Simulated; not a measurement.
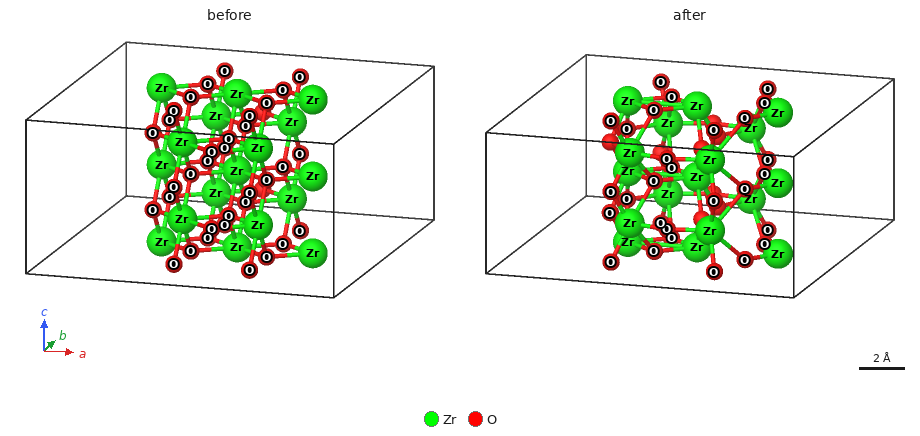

The structure of a wire of composition ZrO$_{2}$ before (left) and after (right) a relaxation, at one scale.

The picture is a ball-and-stick view of the 2 repeat of the cell, with the vacuum cut short, seen slightly off an axis.

Case: wire along [1 1 0], 21 atoms a period.

Level of theory: DFT PBEsol, scalar-relativistic, plane waves, PAW. Set-up: plane-wave cutoff 420 eV; k-point mesh 1 × 1 × 9; occupations gaussian; smearing width 0.05 eV; no spin polarisation; cell relaxed at fixed a, b, alpha, beta, gamma; force threshold 0.02 eV/Å; at most 45 steps.

### Describe what moved and what it gained.

The energy falls by 12.162 eV per cell of the calculation in 18 accepted moves (21 points after the start). Largest force component: 5.3 eV/Å at the start, 0.0028 eV/Å at the end. The line search rejected the trial step at point 11 of the run, counted from 0. At 2 points the geometry stayed and the basis and grid were re-selected for the new cell (energy shift of 47.8 meV per cell of the calculation at most each time). The largest moves relative to the centre of the atoms, 1.11 Å, are those of O atoms. By element the largest moves are O 1.11 Å, Zr 0.59 Å. Along the periodic axis the drawn cell goes c 7.162 → 6.576 Å (−8.2 %). Near-neighbour distances that change, for instance: O–Zr 2.193 → 3.335 Å, O–Zr 2.193 → 3.113 Å, O–Zr 2.193 → 1.835 Å, O–Zr 2.193 → 2.550 Å. Near contacts open, among them: O–Zr (2.19 → 3.11 Å), O–Zr (2.19 → 3.34 Å). Among the angles between lasting bonds that change: O–Zr–O 180.0° → 136.0°, Zr–O–Zr 109.5° → 153.0°, O–Zr–O 70.5° → 106.5°.

A run of the PBEsol cell relaxation behind this (21 atoms in its input) needed 11 min of wall time on 4 threads of Arm Neoverse V2, with a peak memory of 2.3 GiB. Launch command: `dft run input.yaml --threads 4 --pin off --max-ram 11264MiB --backend cpu --events-out ev --progress --plain --runs-dir out`. The host was shared with other jobs. The program was a development build.
